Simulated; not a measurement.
System: NiO₂, space group R-3m, 3 atoms in the primitive cell.

```
Ni O
1.0
     1.40213    0.80952    6.97429
    -1.40213    0.80952    6.97429
     0.00000   -1.61904    6.97429
Ni O
1 2
Direct
  0.00000 0.00000 0.00000
  0.37879 0.37879 0.37879
  0.62121 0.62121 0.62121
```

PBEsol, all-electron LAPW, collinear spin, ferromagnetic start that ends with little or no moment, no spin-orbit coupling, 11×11×11 k mesh.

What will the band structure and density of states look like? The path is Γ–L–B1.

The bands leave a gap. The gap along this path is 1.29 eV and indirect, from the valence-band top between Γ and L to the conduction-band bottom between Γ and L; the smallest direct gap is 1.49 eV, between Γ and L. At Γ the top valence band lies only 0.09 eV lower. The top valence band spans 0.8 eV and the lowest conduction band 1.1 eV. The direct gaps are 2.16 eV at B1, 2.48 eV at Γ and 2.61 eV at L. Within the window shown, the tallest peak of the filled states lies 1.2 eV under the valence-band top, at about 5 states per eV and cell.

LDA, GGA and most meta-GGA functionals understate gaps. The cell is at −4 GPa in this functional. The cell comes from a database of computed structures, and whether it is the stable form of this composition wasn't checked. In reduced coordinates of the cell that was run, L is (0.5, 0, 0) and B1 is (0.5, 0.176, −0.176).

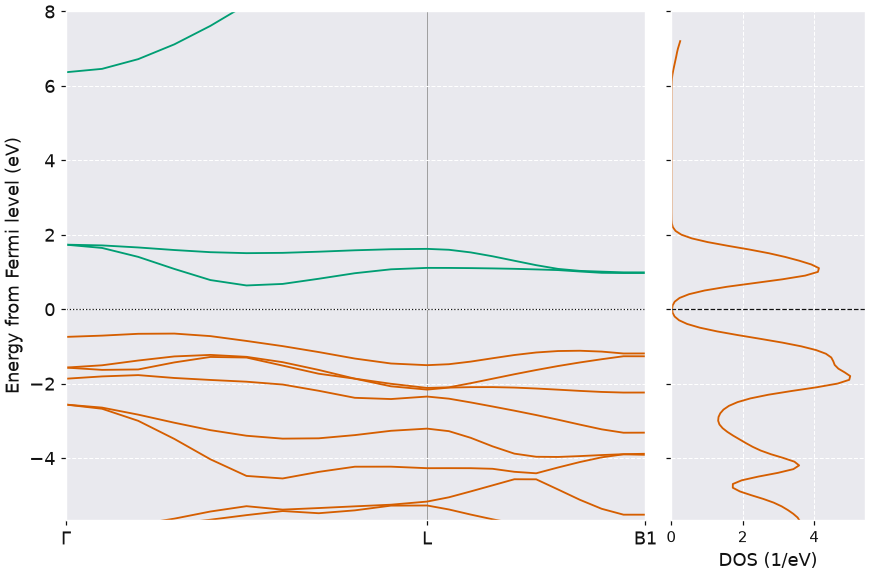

Band structure and density of states. Energies are counted from the Fermi level. The DOS curve is built from the levels of the k mesh with Gaussians 0.55 eV wide, which also blur the band edges; ripples of that width can come from the mesh.

The PBEsol band structure behind this (3 atoms in its input) needed 43 s of wall time on 4 threads of Arm Neoverse V2. The command was `dft run input.yaml --threads 4 --pin off --max-ram 12288MiB --backend cpu --events-out ev --progress --plain --runs-dir out`. The host was shared with other jobs. The program was a development build.
